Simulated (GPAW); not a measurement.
System: AgPt₃ (space group Pm-3m).

How it was computed, with GPAW 26.7.0: PAW DFT in plane waves, on a grid or in atomic orbitals, no spin polarisation; energies at scaled volumes of the given cell, shape and fractions fixed, counted from the fit's minimum, third-order Birch-Murnaghan fit. All runs: no spin polarisation.

- k mesh: 7×7×7
- occupations: Fermi–Dirac
- smearing width: 0.05 eV
- wave cutoff: 600 eV

Settings that differ: PBEsol: potentials PAW-data-sets-made-by gpaw-setup-for-the-functional; LDA: potentials GPAW-PAW-data-sets-(gpaw-data-1.2.1).

What does the calculation give for the pressure against volume, with one curve for each functional? The cases: PBEsol; LDA.

The fitted equilibrium volumes, smallest first, are LDA 14.916, PBEsol 15.280 Å³/atom. The fitted bulk moduli, smallest first, are PBEsol 238.1, LDA 257.5 GPa. For PBEsol, the pressure falls from 27.95 GPa at volume 13.94 Å³/atom to −6.28 GPa at 15.72 Å³/atom, and changes sign near 15.28 Å³/atom. For LDA, the pressure falls from 20.81 GPa at volume 13.94 Å³/atom to −11.79 GPa at 15.72 Å³/atom, and changes sign near 14.92 Å³/atom.

PBEsol:
```
volume (Å³/atom)  pressure (GPa)
           13.94           27.95
           14.24           20.34
           14.53           13.63
           14.83            7.68
           15.13            2.43
           15.42           -2.20
           15.72           -6.28
```

LDA:
```
volume (Å³/atom)  pressure (GPa)
           13.94           20.81
           14.24           13.54
           14.53            7.11
           14.83            1.45
           15.13           -3.54
           15.42           -7.93
           15.72          -11.79
```

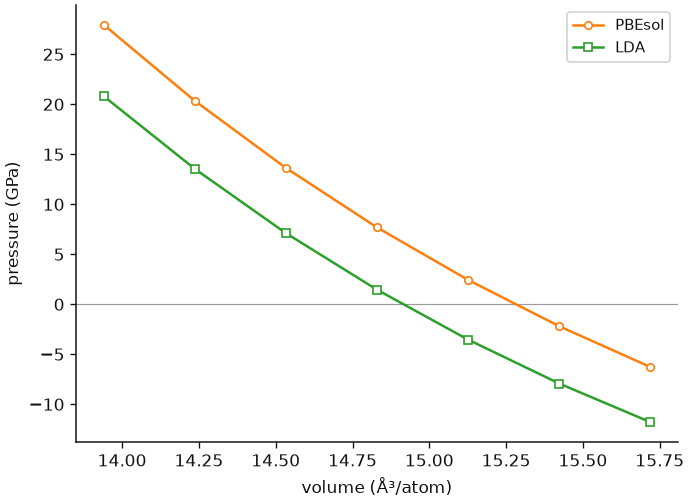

Caveats: spin-orbit coupling left out, heavy elements.

Wall times with 4 atoms in the input: LDA equation of state, 4.6 min; PBEsol equation of state, 5.4 min. They ran on one thread of Arm Neoverse V2. This isn't a like-for-like benchmark. The hosts were shared with other jobs.
